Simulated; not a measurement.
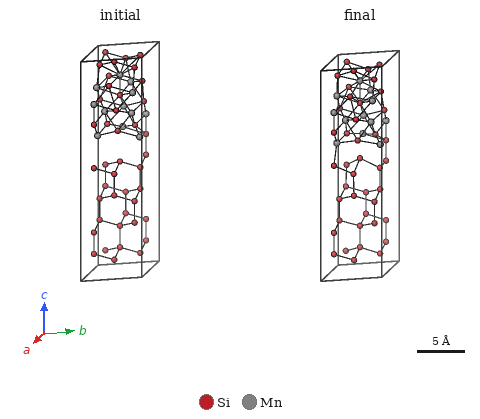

The structure of an interface cell of composition Mn2Si7 before (left) and after (right) a relaxation, at one scale.

A ball-and-stick model of the cell of the calculation (origin shifted), seen slightly off an axis.

Case: film shifted by (0, 0) in the plane.

Method: DFT PBE, scalar-relativistic, plane waves, PAW. Set-up: plane-wave cutoff 420 eV; k-point mesh 6 × 6 × 2; occupations gaussian; smearing width 0.1 eV; no spin polarisation; cell relaxed at fixed a, b, gamma, alpha, beta; force threshold 0.02 eV/Å; at most 70 steps.

Summarise the run.

Answer. The atom that moves furthest relative to the cell is a Si atom (0.85 Å along +c). Largest moves by element: Si 0.85 Å, Mn 0.28 Å. The volume changes by −4.1 %, with a = b unchanged at 6.699 Å, c 24.245 → 23.249 Å (−4.1 %). Near-neighbour distances that change, for instance: Si–Si 4.218 → 3.019 Å, Mn–Si 3.566 → 2.638 Å, Mn–Si 2.697 → 2.324 Å, Mn–Si 3.031 → 2.695 Å. New near contacts form: Mn–Si (3.57 → 2.64 Å). Among the angles between lasting bonds that change: Si–Si–Si 109.5° → 89.6°, Si–Si–Si 109.5° → 92.0°, Si–Si–Mn 108.2° → 124.7°. The energy falls by 3.446 eV per cell of the calculation in 8 accepted moves (10 points after the start). The largest force component goes from 1.4 to 0.0077 eV/Å. Pressure: −5.44 GPa at the start and −4.65 GPa at the end. The line search rejected the trial step at point 8 of the run, counted from 0. The SCF was repeated once at an unchanged geometry on a basis and grid sized afresh for the cell, which shifted the energy by 4.4 meV per cell of the calculation at most. Cost: 28 min on 8 threads of Intel(R) Xeon(R) Processor @ 2.50GHz (Skylake/Cascade Lake) (shared host), peak memory 8.2 GiB.
